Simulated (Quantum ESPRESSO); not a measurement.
## Energy of MgAu along an even scaling of the cell

System: MgAu (Pm-3m, 2 atoms in the cell).
Method: Kohn-Sham DFT of a periodic cell, PBE, SSSP 1.3 efficiency PBE, no spin polarisation (Quantum ESPRESSO 7.5).

The 7 runs differ only in the geometry, by an even scaling of the cell at fixed fractional positions. The structure derives from an entry of the Crystallography Open Database.

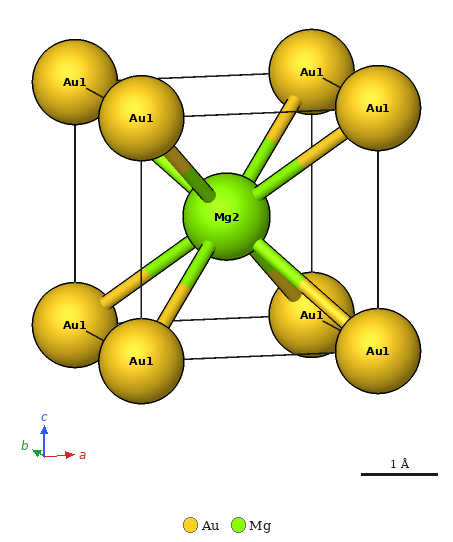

Figure 1. The structure of run 4 (ball-and-stick view of the cell of the calculation, seen slightly off an axis; atoms are numbered from 1 in the order of the input).

### The input of run 4
```
&CONTROL
  calculation = 'scf'
  prefix = 'pwscf'
  outdir = './tmp'
  pseudo_dir = './pseudo'
  tprnfor = .true.
  tstress = .true.
  disk_io = 'low'
/
&SYSTEM
  ibrav = 0
  nat = 2
  ntyp = 2
  ecutwfc = 60
  ecutrho = 440
  nbnd = 17
  occupations = 'smearing'
  smearing = 'fd'
  degauss = 0.00367493
/
&ELECTRONS
  conv_thr = 4d-10
  electron_maxstep = 120
  mixing_beta = 0.5
/
ATOMIC_SPECIES
Au   196.9666 Au_ONCV_PBE-1.0.oncvpsp.upf
Mg    24.3050 Mg.pbe-n-kjpaw_psl.0.3.0.UPF
CELL_PARAMETERS angstrom
   3.2590000000    0.0000000000    0.0000000000
   0.0000000000    3.2590000000    0.0000000000
   0.0000000000    0.0000000000    3.2590000000
ATOMIC_POSITIONS crystal
Au     0.0000000000    0.0000000000    0.0000000000
Mg     0.5000000000    0.5000000000    0.5000000000
K_POINTS automatic
8 8 8 0 0 0
```

### File pp_density.in of run 4
```
&INPUTPP
  prefix = 'pwscf'
  outdir = './tmp'
  filplot = 'density.dat'
  plot_num = 0
/
&PLOT
  nfile = 1
  filepp(1) = 'density.dat'
  iflag = 3
  output_format = 6
  fileout = 'density.cube'
/
```

### File pp_potential.in of run 4
```
&INPUTPP
  prefix = 'pwscf'
  outdir = './tmp'
  filplot = 'potential.dat'
  plot_num = 11
/
&PLOT
  nfile = 1
  filepp(1) = 'potential.dat'
  iflag = 3
  output_format = 6
  fileout = 'potential.cube'
/
```

Command:
```bash
OMP_NUM_THREADS=1 pw.x -in pw.in > pw.out
OMP_NUM_THREADS=1 pp.x -in pp_density.in > pp_density.out
OMP_NUM_THREADS=1 pp.x -in pp_potential.in > pp_potential.out
```

Run 6 has the same physical settings and fractional positions; its lattice vectors (Å) are:
```
   3.301886    0.000000    0.000000
   0.000000    3.301886    0.000000
   0.000000    0.000000    3.301886
```

### Results, with one run withheld

```tsv
run	volume per atom (Å³)	free energy per atom, from the lowest run given (meV)	pressure (GPa)
1	16.269	53.43	10.91
2	16.615	32.74	8.23
3	16.961	17.51	5.85
4	17.307	7.12	3.73
5	17.653	1.05	1.85
6	17.999	?	?
7	18.345	0.00	−1.32
```

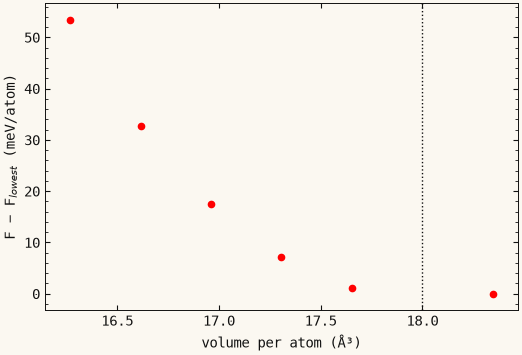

Figure 2. Free energy per atom of the runs given; the dotted line marks run 6.

Estimate the energy of run 6 from the others.

A cubic polynomial in V^(−2/3) (the Birch–Murnaghan form), fitted to the 6 runs given, misses them by under 0.01 meV per atom. With x = V^(−2/3) − 0.15026 Å⁻², it reads F = 10.73 + 4908.5 x + 5.1304e+05 x² + 1.7926e+06 x³ (meV per atom). At run 6 it gives −1.18 meV per atom, and the run itself gives −1.19. The slope of the fit gives a pressure −dF/dV of 0.21 GPa there, and the run prints 0.17 GPa. The fit has its minimum at 18.046 Å³ per atom, where V d²F/dV² gives 81.1 GPa: the bulk modulus at this level, since symmetry fixes the shape and the positions.

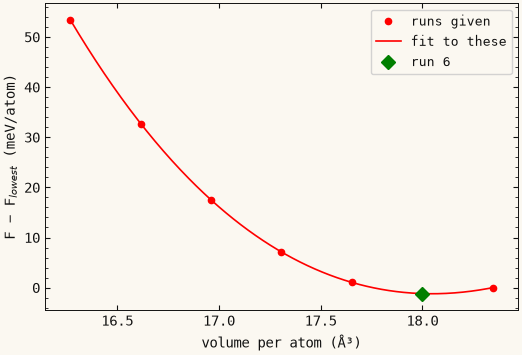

Figure 3. The fit and the withheld run.

### Some lines of the output (run 6)
```
[...]
     unit-cell volume          =     242.9310 (a.u.)^3
     number of k points=    35  Fermi-Dirac smearing, width (Ry)=  0.0037
     total energy              =    -308.37622081 Ry
     total energy              =    -308.37847862 Ry
     total energy              =    -308.37913297 Ry
     total energy              =    -308.37926002 Ry
     total energy              =    -308.37926239 Ry
     total energy              =    -308.37926257 Ry
     total energy              =    -308.37926259 Ry
     the Fermi energy is    12.1830 ev
!    total energy              =    -308.37926260 Ry
     The total energy is F=E-TS. E is the sum of the following terms:
     Computing stress (Cartesian axis) and pressure
          total   stress  (Ry/bohr**3)                   (kbar)     P=        1.72
```

Notes: Spin–orbit coupling is left out, which matters for Au.

Cost: 7 timed runs behind this (PBE single point; inputs of 2 atoms) took 13 to 14 s of wall time each (median 14 s), on one thread of Arm Neoverse V1. The hosts were shared with other jobs, which can slow a run.
